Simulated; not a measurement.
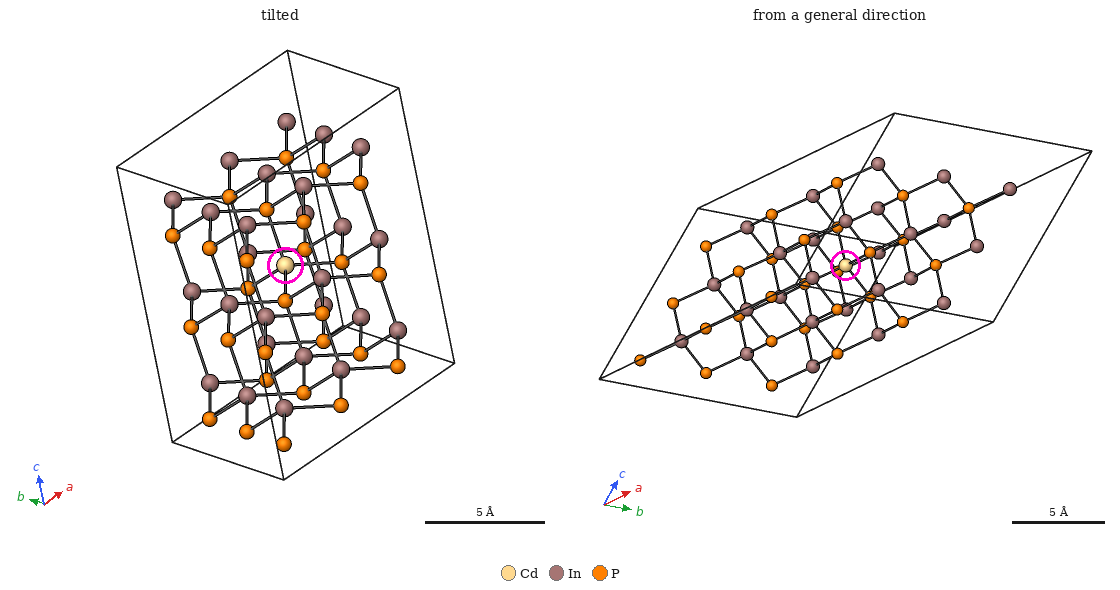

The crystal in a ball-and-stick representation, seen slightly off an axis and from a general direction. The supercell is drawn as a box. The host is InP, in a cell of 54 sites, and the cell carries a charge of -1. A ring marks the defect's site.

> How does this supercell depart from the perfect host?

Cadmium on an indium site (a substitutional impurity). It is bonded to four P in a tetrahedral arrangement at about 2.6 Å.

The atoms were relaxed in the host's cell with the program, DFT PBE, scalar-relativistic, plane waves, PAW.

Run time: the PBE relaxation behind this (54 atoms in its input) took 6.2 min of wall time on 8 threads of AMD EPYC (Zen 3), with a peak memory of 15 GiB. The machine was shared, and the program was a development build.
